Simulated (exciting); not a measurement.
## A series of single points on Pb

System: Pb (Im-3m, 1 atom in the cell).
Method: Kohn-Sham DFT of a periodic cell, LDA, all-electron LAPW+lo, shipped species files, no spin polarisation (exciting sodium).

The 7 runs differ only in the geometry, by an even scaling of the cell at fixed fractional positions. The structure derives from a Materials Project entry.

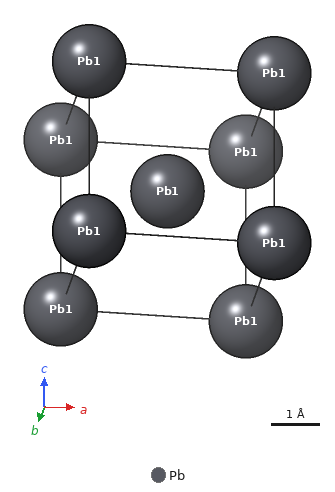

Figure 1. The structure of run 4 (spheres-only view of the cell 2 times as large as that of the calculation, set on its symmetry axes, seen at an oblique angle; atoms are numbered from 1 in the order of the input). An atom can appear more than once, as a periodic image.

### Input of run 4
```
<input>
  <title>Pb</title>
  <structure speciespath="./" tshift="false">
    <crystal scale="1.88972612463">
      <basevect>-1.979659566700 1.979659566700 1.979659566700</basevect>
      <basevect>1.979659566700 -1.979659566700 1.979659566700</basevect>
      <basevect>1.979659566700 1.979659566700 -1.979659566700</basevect>
    </crystal>
    <species speciesfile="Pb.xml" rmt="2.3">
      <atom coord="0.000000000000 0.000000000000 0.000000000000"/>
    </species>
  </structure>
  <groundstate do="fromscratch" ngridk="9 9 9" rgkmax="9" gmaxvr="14" lmaxapw="10" lmaxmat="10" lmaxvr="8" xctype="LDA_PW" stype="Gaussian" swidth="0.00183747" nempty="8" ValenceRelativity="iora*" epsengy="1e-05" epspot="1e-05" maxscl="60" outputlevel="high"/>
</input>
```

Command:
```bash
OMP_NUM_THREADS=1 exciting_smp
```

Lattice vectors (Å) and fractional positions of run 4:
```
  -1.979660    1.979660    1.979660
   1.979660   -1.979660    1.979660
   1.979660    1.979660   -1.979660
Pb  0.000000  0.000000  0.000000
```

Run 5 has the same physical settings and fractional positions; its lattice vectors (Å) are:
```
  -1.992770    1.992770    1.992770
   1.992770   -1.992770    1.992770
   1.992770    1.992770   -1.992770
```

### Results, with one run withheld

```csv
run,volume per atom (Å³),"free energy per atom, from the lowest run given (meV)"
1,29.172,0.00
2,29.792,4.76
3,30.413,13.98
4,31.034,25.76
5,31.654,?
6,32.275,58.23
7,32.896,77.62
```

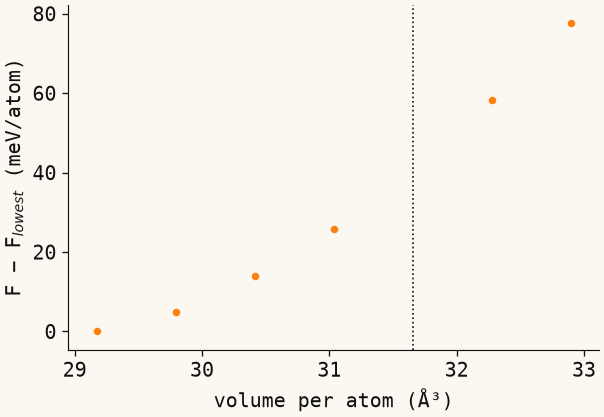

Figure 2. Free energy per atom of the runs given; the dotted line marks run 5.

Estimate the energy of run 5 from the others.

A cubic polynomial in V^(−2/3) (the Birch–Murnaghan form), fitted to the 6 runs given, misses them by at most 0.23 meV per atom. With x = V^(−2/3) − 0.10159 Å⁻², it reads F = 22.666 − 9496.3 x + 9.0804e+05 x² + 9.8891e+06 x³ (meV per atom). At run 5 it gives 40.83 meV per atom, and the run itself gives 40.64. The fit has no minimum inside this range.

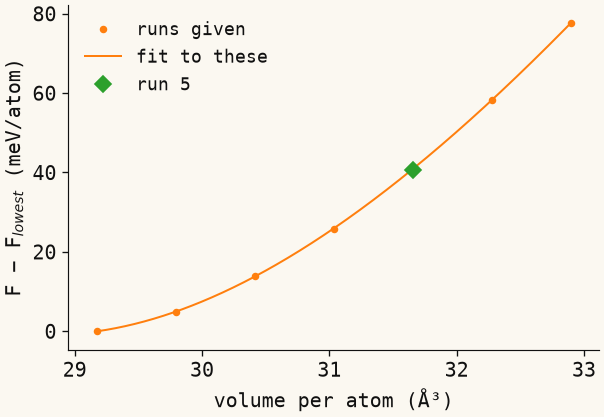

Figure 3. The fit and the withheld run.

### Some lines of the output (run 5)
```
[...]
 DOS at Fermi energy (states/Ha/cell)       :         8.83969235
 Absolute change in total energy   (target) :  0.204067E-02  ( 0.100000E-04)
 Total energy                               :    -20917.40366025
 Fermi energy                               :         0.24259874
 DOS at Fermi energy (states/Ha/cell)       :         8.83959743
 Absolute change in total energy   (target) :  0.690820E-04  ( 0.100000E-04)
 Total energy                               :    -20917.40365550
 DOS at Fermi energy (states/Ha/cell)       :         8.83959434
 Absolute change in total energy   (target) :  0.474541E-05  ( 0.100000E-04)
 Total energy                               :    -20917.40365844
 DOS at Fermi energy (states/Ha/cell)       :         8.83958813
 Absolute change in total energy   (target) :  0.293773E-05  ( 0.100000E-04)
 Total energy                               :    -20917.40366029
 DOS at Fermi energy (states/Ha/cell)       :         8.83958913
```

Notes: Spin–orbit coupling is left out, which matters for Pb.

Timing: 7 timed runs behind this (LDA equation of state) took 36 to 40 s of wall time each (median 40 s), on one thread of AMD EPYC 7R43 (Zen 3). The hosts were shared, so the times are rough.
